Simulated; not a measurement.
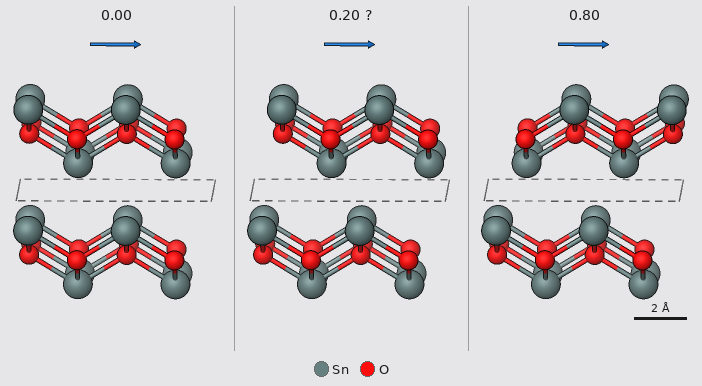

A crystal of SnO (Cmce): the crystal above a cut along the (0 0 1) plane of the conventional cell (between a plane of Sn below and one of Sn above, 2.44 Å apart) is slid rigidly by fractions of an in-plane lattice vector 3.80 Å long (a generalised stacking fault). One cut stands in each cell, which starts 9.5 Å high; nothing is relaxed, and the dashed outline marks the cut, the arrow on top the direction of slip. The picture is a ball-and-stick view of the layers on both sides of the cut, seen from the side, nearly along the cut plane.

Computed with an electronic-structure code, DFT PBEsol, scalar-relativistic, plane waves, PAW. Set-up: plane-wave cutoff 420 eV; k-point mesh 10 × 10 × 4; occupations gaussian; smearing width 0.15 eV; no spin polarisation. Energies (free energies at the smearing named) are counted from the relaxed crystal.

```
slip (fraction of the lattice vector)  γ (mJ/m²)
                                 0.00          0
                                 0.10         50
                                 0.20          ?
                                 0.30        410
                                 0.40        658
                                 0.60        651
                                 0.80        186
```

### One row is withheld. What is its energy?

A straight line between the two neighbours gives 230 mJ/m². A cubic through the four nearest rows (0.00, 0.10, 0.30, 0.40) gives, with Lagrange weights, (−0.1667)(0) + (0.6667)(50) + (0.6667)(410) + (−0.1667)(658) = 197 mJ/m². The calculation gives 192 mJ/m², so the cubic is 5 mJ/m² too high and the straight line 38 mJ/m² too high, as the curve bends upwards here.

The whole profile:

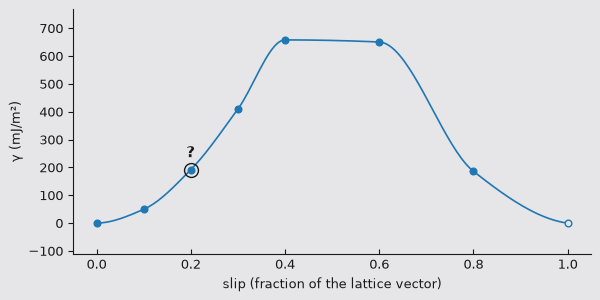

Limits of the set-up: without a dispersion correction the spacing of layers or molecules that only dispersion holds together is unreliable.

Timing: 7 of the runs behind this (PBEsol single point; inputs of 8 atoms) needed 61 s to 1.8 min of wall time each (median 96 s), on 2 threads of AMD EPYC (Zen 3). Launch command: `dft run input.yaml --threads 2 --pin off --max-ram 5120MiB --backend cpu --events-out ev --progress --plain --runs-dir out`. The hosts were shared, and the program was a development build.
